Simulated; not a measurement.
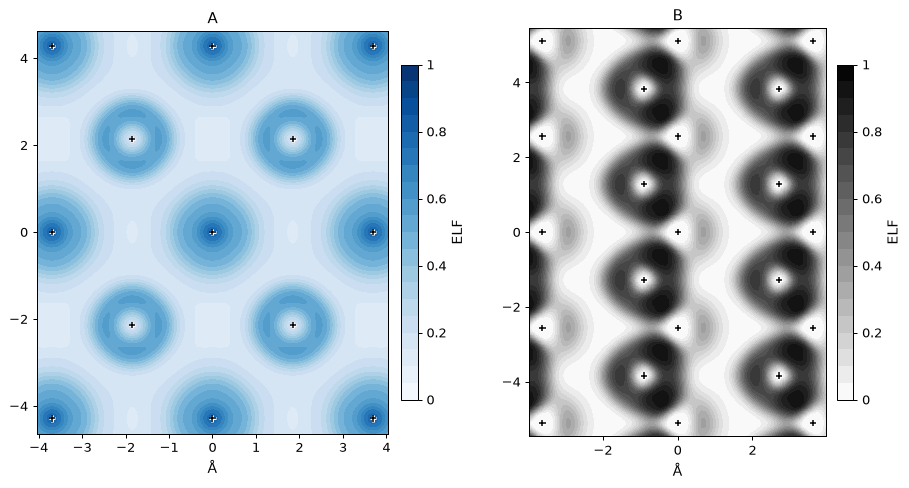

The electron localisation function of 2 systems, each on a plane through atoms (crosses mark nuclei in the plane).

Level of theory: DFT, r2SCAN, PAW with the program's default frozen-core files, scalar-relativistic.

System 1: HgPd, the (110) plane of the conventional cell. Space group P4/mmm; computed pressure about 4 GPa in this cell.

```
Hg Pd
1.0
     3.02995    0.00000    0.00000
     0.00000    3.02995    0.00000
     0.00000    0.00000    3.69200
Hg Pd
1 1
Direct
  0.00000 0.00000 0.00000
  0.50000 0.50000 0.50000
```

System 2: BN, the (011) plane of the conventional cell. Space group F-43m.

```yaml
crystal:
  lattice:
    - [3.61500, 0.00000, 0.00000]
    - [0.00000, 0.00000, -3.61500]
    - [0.00000, 3.61500, 0.00000]
  atoms:
    - { symbol: B, position: [0.50000, 0.50000, 0.00000] }
    - { symbol: B, position: [0.00000, 0.50000, 0.50000] }
    - { symbol: B, position: [0.00000, 0.00000, 0.00000] }
    - { symbol: B, position: [0.50000, 0.00000, 0.50000] }
    - { symbol: N, position: [0.75000, 0.75000, 0.25000] }
    - { symbol: N, position: [0.25000, 0.75000, 0.75000] }
    - { symbol: N, position: [0.25000, 0.25000, 0.25000] }
    - { symbol: N, position: [0.75000, 0.25000, 0.75000] }
```

**Which map belongs to which system?**

Panel A is system 1, HgPd: the plane holds Hg and Pd. Hg–Pd (2.83 Å): the ELF is about 0.20 at the midpoint; no localised pair shows between them. Panel B is system 2, BN: the plane holds B and N. B–N (1.57 Å): the ELF peaks at about 0.95 between the atoms: a polar covalent bond.

Of two timed runs behind this (inputs of 2 atoms), the shorter took 4.4 s of wall time and the longer 5.4 s, on one thread of AMD EPYC 7R43 (Zen 3) or AMD EPYC 9R45 (Zen 5). Launch command: `dft run input.yaml --threads 1 --pin off --max-ram 2048MiB --backend cpu --events-out ev --progress --plain --runs-dir out`. The hosts were shared with other jobs. The program was a development build.
